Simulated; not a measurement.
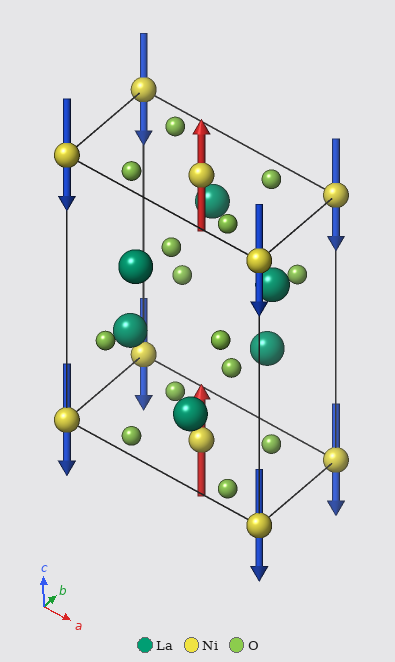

The crystal in a spheres-only representation, seen slightly off an axis. Lines trace the edges of the cell (the run's own, in a reduced setting). Arrows are the site magnetic moments above 0.25 μB (those induced on non-metal atoms are left out); longer means larger, and red and blue are up and down (without spin-orbit coupling the axis itself is arbitrary).

This is the lowest state found for La2NiO4. Level of theory and settings: DFT, PAW plane waves, PBE, 420 eV cutoff, k-points about 0.38 Å⁻¹ apart, Fermi-Dirac smearing of 0.1 eV, collinear spins.

**Which kind of magnetic order is this?**

Antiferromagnetic (within this cell). Site moments: 1 Ni +1.3 μB and 1 Ni −1.3 μB. The net spin moment of the whole cell is 0.0 μB.

Origin of the cell: a structure as deposited in the Crystallography Open Database, scaled to 102.9 % of the listed volume. A relaxation with the program, DFT, PAW plane waves, PBE gave the geometry drawn.

Timing: the run behind this (14 atoms in its input) took 15 min of wall time on 2 threads (processor not recorded). Command: `dft run input.yaml --threads 2 --pin off --max-ram 4096MiB --backend cpu --events-out ev --progress --plain --runs-dir out`. The program was a development build.
